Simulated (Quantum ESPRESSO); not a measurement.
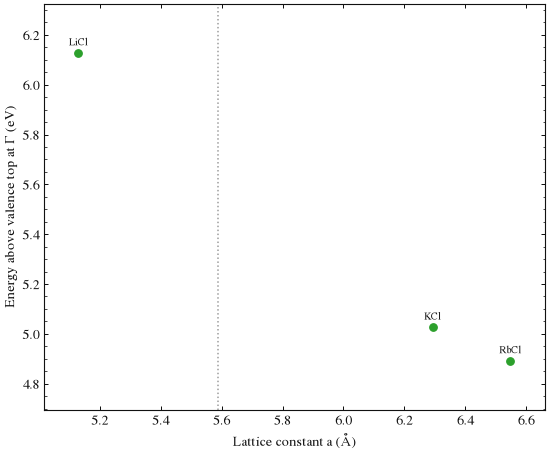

Lowest conduction level at Γ, counted from the valence-band top at Γ, for four rocksalt crystals against the lattice constant, each in its database cell. All by Quantum ESPRESSO with PBEsol, without spin-orbit coupling, no moments; potentials: PseudoDojo 0.4.1 SR PBEsol standard (LiCl and KCl); GBRV 1.5 PBEsol (NaCl and RbCl).

| compound | a (Å) | k mesh | Γ (eV) |
| --- | --- | --- | --- |
| LiCl | 5.130 | 9×9×9 | 6.13 |
| KCl | 6.293 | 7×7×7 | 5.03 |
| RbCl | 6.548 | 7×7×7 | 4.89 |

**NaCl (a = 5.588 Å, dotted line) is left out. Estimate its value at Γ.**

A straight line through the other values at Γ gives 5.71 eV. The run gives 5.03 eV at Γ, so the line misses by 0.67 eV: a straight line in the lattice constant doesn't capture this level.

**How does the value at Γ change from Li to Rb?**

LiCl 6.13, NaCl 5.03, KCl 5.03 and RbCl 4.89 eV: it falls by 1.24 eV overall, and NaCl and KCl lie too close to rank.

LDA, GGA and most meta-GGA functionals understate gaps. NaCl: the cell is a database's computed one. The cells aren't all at rest for this functional, so they lie at different pressures.

Wall times with 2 atoms in the input: PBEsol single point, 9.2 s on 2 MPI ranks; PBEsol band structure (3 runs), 25 to 69 s each on 1 to 2 threads or MPI ranks. They ran on various Arm Neoverse and Intel Xeon processors. Each time covers all that its run computed. The hosts were shared with other jobs. Quantum ESPRESSO was version 7.5.
